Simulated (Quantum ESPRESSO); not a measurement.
System: rocksalt LiBr, space group Fm-3m (No. 225), 2 atoms in the primitive cell; cubic a = 5.501 Å. Run without spin-orbit coupling: PBE, SSSP 1.3 efficiency PBE, 8×8×8 k mesh, 748 eV cutoff, Fermi-Dirac smearing of 0.05 eV (Quantum ESPRESSO 7.5). Run with it: PBE, PseudoDojo 0.4 FR PBE standard, 4×4×4 k mesh, 1007 eV cutoff, Fermi-Dirac smearing of 0.05 eV (Quantum ESPRESSO 7.5). Neither carries moments.

Without spin-orbit coupling the direct gap is 4.94 eV at Γ.

What does spin-orbit coupling change near the gap?

The threefold valence top at Γ (six states with spin) splits into a fourfold level on top and a twofold one 0.54 eV below it, the split-off level. The vertical gap goes from 4.94 to 4.76 eV at Γ. A third of the splitting is 0.18 eV, which accounts for the change at Γ: the fourfold level rises by about that much.

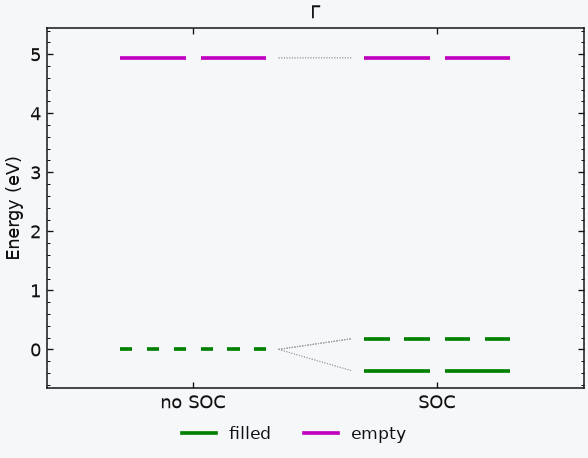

Levels at Γ, each bar one state with spin counted. Zero is the valence top without spin-orbit coupling, and the two sets are aligned on the mean of the six top valence states at Γ.

The two runs use different potential files, which adds a little to the differences. LDA, GGA and most meta-GGA functionals understate gaps. with SOC: the k mesh is coarse, so the values aren't converged.

Wall time of the runs with 2 atoms in the input: PBE single point with spin-orbit coupling, 8.5 s on 2 MPI ranks of Arm Neoverse V2; PBE single point, 36 s on one thread of AMD EPYC 7R43 (Zen 3). This isn't a like-for-like benchmark. The hosts were shared, so the times are rough.
